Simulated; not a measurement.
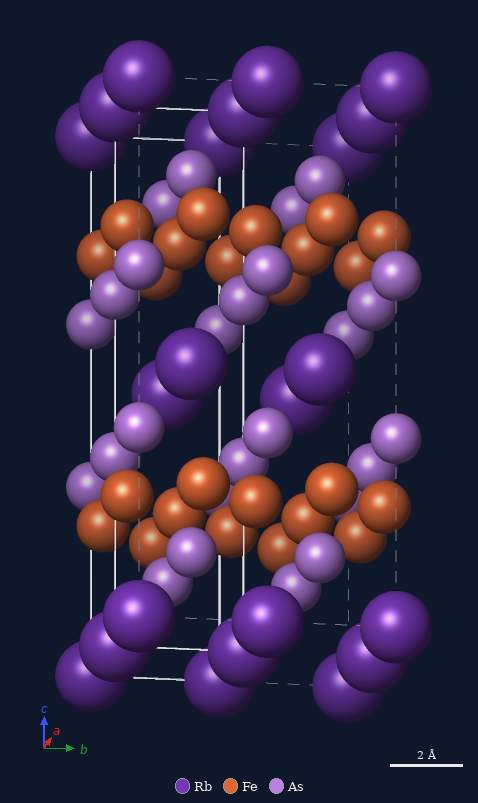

An orthographic spheres-only view of the structure, from a general direction. The drawing covers 2×2×1 cells, and the solid lines enclose one conventional unit cell.

Caption:

- Chemical formula RbFe₂As₂.
- Space group I4/mmm (No. 139), lattice body-centred tetragonal.
- Atoms per cell: 10 (2 Rb, 4 Fe, 4 As).
- Rb is linked to eight As in a distorted cubic arrangement at about 3.5 Å. The neighbours of Fe are four As in a distorted tetrahedral arrangement at about 2.4 Å. Each As atom has four Fe and four Rb (about 2.4 Å to Fe, 3.5 Å to Rb) around it. Not all metal-metal contacts are counted.

Source of the structure: a structure listed in the Materials Project. The final geometry of a relaxation with DFT r2SCAN, scalar-relativistic, plane waves, PAW is shown.

A run of the r2SCAN cell relaxation behind this (5 atoms in its input) took 13 min of wall time on 2 threads of Arm Neoverse V2, with a peak memory of 2.1 GiB. The host was shared, and the program was a development build.
